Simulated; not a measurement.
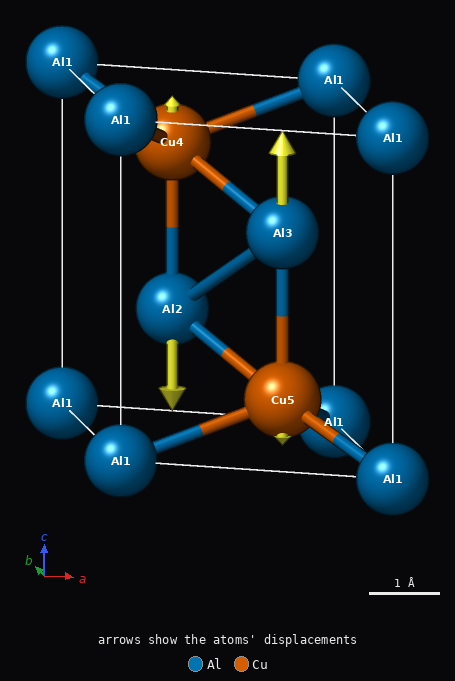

Phonons of a crystal of Al3Cu2, space group P-3m1 (No. 164), at the zone centre. The optical levels lie at 116 (×2), 146, 173, 191 (×2), 258 (×2), 305 (×2), 308, 339 cm⁻¹. One mode is drawn. The yellow arrows are the displacements of the atoms (eigenvector over the root of the mass), of arbitrary overall length and sign. A ball-and-stick model of the cell of the calculation, seen slightly off an axis.

These are results of an electronic-structure code, DFT PBE, scalar-relativistic, plane waves, PAW, not measurements. (plane-wave cutoff 420 eV; k-point mesh 12 × 12 × 8; occupations fermi dirac; smearing width 0.15 eV; no spin polarisation)

The frequencies depend somewhat on the k-mesh and the smearing.

> To which level does it belong?

The level at 339 cm⁻¹. This is the A₁g mode, the highest optical level, Raman-active by symmetry. The Al (1a) atoms stay at rest; all motion is along c; atoms of one kind move against one another, with no net shift of any sublattice; the kinetic energy is shared as Al 90 %, Cu 10 %.

Run time: the PBE phonon run behind this took 13 min (wall time) on one thread of Intel Xeon Platinum 8488C (Sapphire Rapids), with a peak memory of 1.7 GiB. The host was shared, so the time is rough. The program was a development build.
